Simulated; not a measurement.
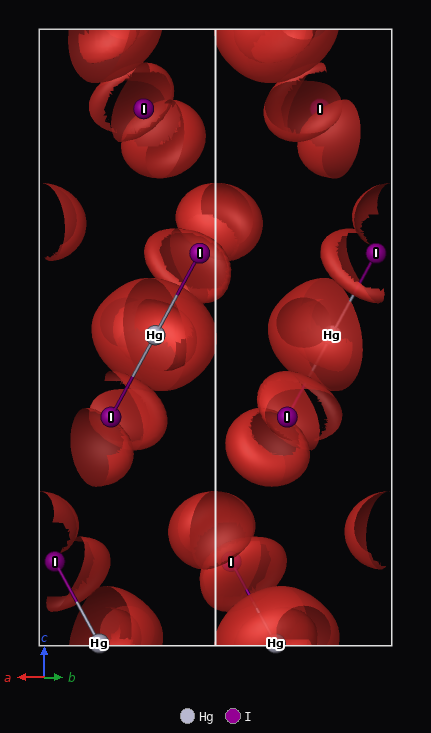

The picture shows: HgI$_{2}$. Where the extra electron sits when 0.5 electron is added to the 6-atom cell of the calculation (uniform compensating background, atoms fixed); the change of density for each carrier, counted positive where the carrier is: red surfaces at +0.008, none at −0.008 1/Å³, in the conventional cell seen along [110] (the regions close to the nuclei are left out). Cores are masked to 0.9 Å (Hg) and 0.9 Å (I).

Space group Cmc2_1.

All numbers below come from an electronic-structure code, DFT LDA, scalar-relativistic, plane waves, PAW.

Core electrons are frozen (PAW), so the fields are smoothed inside the atomic spheres.

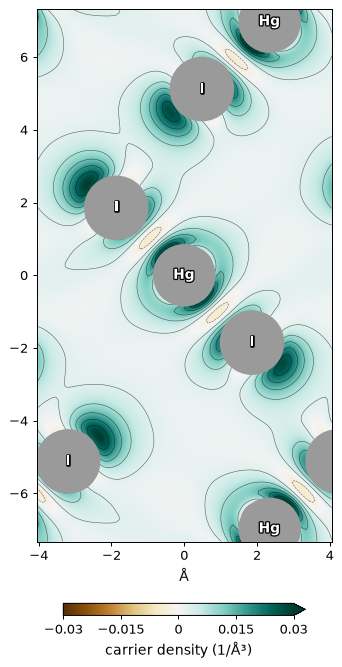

Second picture: a map on the (100) plane of the conventional cell, with grey discs over the atomic cores.

### Where does the doped charge go?

Summed over atomic cells sized by the Bader volumes, the added electron divides as I about 75 % and Hg about 25 %; these cells fill 25 % (Hg) and 75 % (I) of the volume. Over the whole cell, outside the cores, it is densest at the edge of the masked core of Hg. The counter-flow of charge adds up to under 0.1 e for each carrier. These are shares of the net change, screening included; the states that take the carrier can be more concentrated. This is very heavy doping, far beyond the dilute limit.

Run times: 77 s (electron) and 83 s (base cell), on 2 threads of Arm Neoverse N1, on a shared host.
